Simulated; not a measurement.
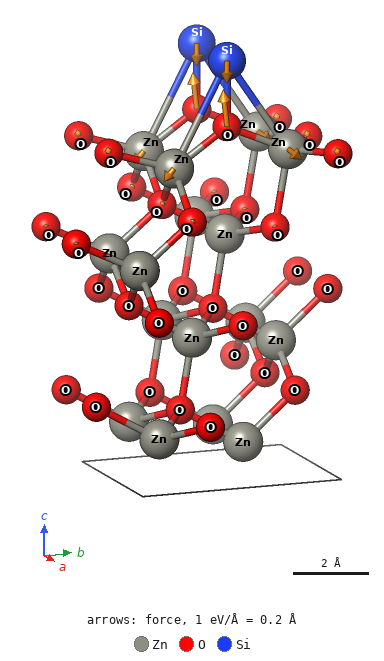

Starting geometry of a slab of composition Zn8SiO8 (cut from the P6_3mc phase) with the computed forces as orange arrows. Style: ball-and-stick. Shown: the 2 × 1 repeat of the cell, outlined in the plane, without the vacuum (origin shifted), slightly off an axis.

Case: Si put at a top O site. The slab is the (1 0 1) face of ZnO with Si on it. 8 atoms are held fixed.

Method: DFT PBEsol, scalar-relativistic, plane waves, PAW. (plane-wave cutoff 420 eV; k-point mesh 9 × 5 × 1; occupations gaussian; smearing width 0.05 eV; collinear spin; dipole correction; atoms relaxed in a fixed cell; force threshold 0.03 eV/Å; at most 70 steps)

**What follows when this structure is relaxed?**

It isn't relaxed: the largest force vector, on an O atom, is 5.09 eV/Å. The final displacements have little in common with the starting forces (cosine between the two patterns 0.26). After 15 accepted moves (16 points after the start) the energy has fallen by 1.916 eV per cell of the calculation. Largest force component: 5.1 eV/Å at the start, 0.011 eV/Å at the end. 1 step only repeated the SCF at the same geometry. The atom that moves furthest is the Si atom (1.76 Å at 70° to the normal (−c side)). Largest moves by element: Si 1.76 Å, O 0.60 Å, Zn 0.38 Å. The cell doesn't change. Near-neighbour distances that change, for instance: O–Si 4.040 → 1.830 Å, Si–Zn 2.978 → 3.687 Å, Si–Zn 3.214 → 2.638 Å, O–Zn 1.865 → 2.098 Å. Among the angles between lasting bonds that change: Zn–O–Si 111.7° → 160.5°, O–Zn–O 128.5° → 83.6°, Zn–O–Si 126.4° → 91.3°. The program noted that the starting moments weren't kept. The run took 15 min on 4 threads of AMD EPYC 9R45 96-Core Processor (Zen 5), with other jobs on the host, peak memory 2.7 GiB.

Limits of the set-up: the periodic images lie only 3.2 Å apart, so the values are limited by the cell's size.
